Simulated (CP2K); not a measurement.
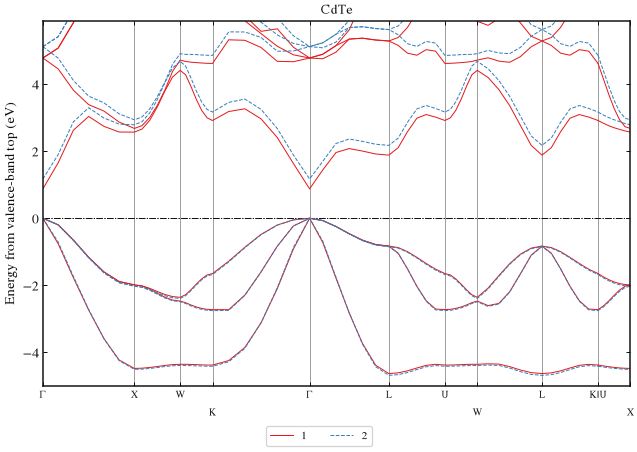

Band structures of zincblende CdTe, space group F-43m (No. 216), 2 atoms in the primitive cell (cubic a = 6.410 Å), by two methods on the same cell. Each is counted from its own valence-band top.

**Which curve is which? The methods: MS2, PBE.**

1 is PBE; 2 is MS2. PBE gives a gap of 0.88 eV along the path and MS2 gives a gap of 1.17 eV along the path.

Settings. PBE: POTENTIAL_UZH Te GTH-PBE-q6, Cd GTH-PBE-q12; TZVP-MOLOPT-PBE-GTH basis, no spin polarisation, no spin-orbit coupling, 7×7×7 k mesh, Fermi-Dirac smearing of 0.026 eV (CP2K). MS2: POTENTIAL_UZH Te GTH-PBE-q6, Cd GTH-PBE-q12; TZVP-MOLOPT-PBE-GTH basis, no spin polarisation, no spin-orbit coupling, 7×7×7 k mesh, Fermi-Dirac smearing of 0.05 eV (CP2K).

Bands are joined in order of energy. The cell is at 4 GPa in MS2 and 5 GPa in PBE. The basis of atomic orbitals isn't converged, which shifts gaps and empty levels. Spin-orbit coupling is left out, which matters for Te. LDA, GGA and most meta-GGA functionals understate gaps. MS2: the potentials were made for another functional.

Wall times with 2 atoms in the input: PBE band structure, 13 s on 2 threads; MS2 band structure, 64 s on one thread. They ran on Arm Neoverse V1. Launch command of the longer: `OMP_NUM_THREADS=1 cp2k.psmp -i cdte_bands.inp -o cdte_bands.out`. The times give a sense of scale, and aren't a controlled comparison. The hosts were shared, so the times are rough.
